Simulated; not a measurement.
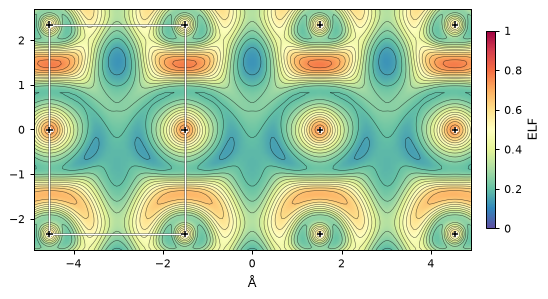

The electron localisation function on a plane through atoms (crosses mark nuclei in the plane).

Method: DFT PBE, scalar-relativistic, plane waves, PAW.

Candidates:
A. Zn$_{16}$CuS$_{16}$ (cell with a defect), a = 9.43 Å, b = 9.43 Å, c = 9.43 Å, α = 109.47°, β = 109.47°, γ = 109.47°. Spin-polarised.
B. SiNi, a = 3.03 Å, b = 3.27 Å, c = 4.70 Å, α = 90.00°, β = 90.00°, γ = 90.00°. Space group Pmmn; computed without spin polarisation.
C. Cu (slab), a = 5.13 Å, b = 5.13 Å, c = 23.29 Å, α = 90.00°, β = 90.00°, γ = 120.00°. Computed without spin polarisation.

### Which system is this?

Candidate B: SiNi on the (010) plane of the conventional cell, which holds Si and Ni. Si–Ni (2.34 Å): the ELF peaks at about 0.70 in the valence shell of Si, 0.9 Å from its nucleus, and is about 0.45 at the midpoint.

Run times: 3 timed runs behind this (inputs of 4 to 33 atoms) took 25 to 69 s of wall time each, on 1 to 4 threads of various AMD EPYC, Arm Neoverse and Intel Xeon processors. The hosts were shared, so the times are rough. The program was a development build.
